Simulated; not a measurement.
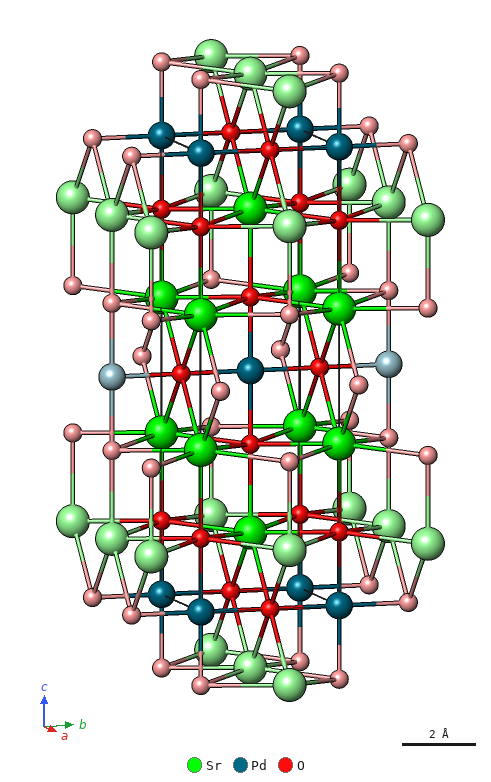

A ball-and-stick rendering, viewed slightly off an axis. Atoms at the boundary of the conventional unit cell (the box) are drawn once for each face, edge or corner they touch. Outside the box, the atoms bonded to those within are drawn, in fainter colours.

Sr2PdO3, space group Immm (No. 71), a = 3.578 Å, b = 4.030 Å, c = 12.863 Å, α = 90.00°, β = 90.00°, γ = 90.00°. The structure was taken from a structure as deposited in the Crystallography Open Database. Earlier steps of the study may have refined or changed the cell and positions. A calculation with the program used it as input.

This one geometry was computed with an electronic-structure code (DFT, plane waves, PAW) at three levels of theory: PBEsol, PBE and r2SCAN.

Which level gives the highest pressure at this volume, and what does that say about its equilibrium volume?

Highest: PBE (0.0 GPa), which points to the largest equilibrium volume. Lowest, with the smallest volume: PBEsol (-5.1 GPa). Levels within 0.5 GPa of each other can't be told apart.

How does the band gap change with the level of theory?

PBEsol: a gap of 0.13 eV, indirect; PBE: a gap of 0.21 eV, indirect; r2SCAN: a gap of 0.54 eV, indirect.

Collect the results in a table.

| level | cutoff (eV) | k-mesh of the run's cell | gap (eV) | pressure (GPa) |
| --- | --- | --- | --- | --- |
| PBEsol | 420 | 14×14×14 | 0.13 | -5.1 |
| PBE | 420 | 14×14×14 | 0.21 | 0.0 |
| r2SCAN | 500 | 14×14×14 | 0.54 | -2.7 |

Gaps are taken on the k-mesh, the band path or extra points of each run.

Wall time of the runs with 6 atoms in the input: PBE single point, 3.4 min; PBEsol single point, 3.5 min; r2SCAN single point, 6.9 min. They ran on one thread of Intel Xeon 6975P-C (Granite Rapids). Launch command: `dft run input.yaml --threads 1 --pin off --max-ram 2560MiB --backend cpu --events-out ev --progress --plain --runs-dir out`. This isn't a like-for-like benchmark. The hosts were shared, so the times are rough. The program was a development build.
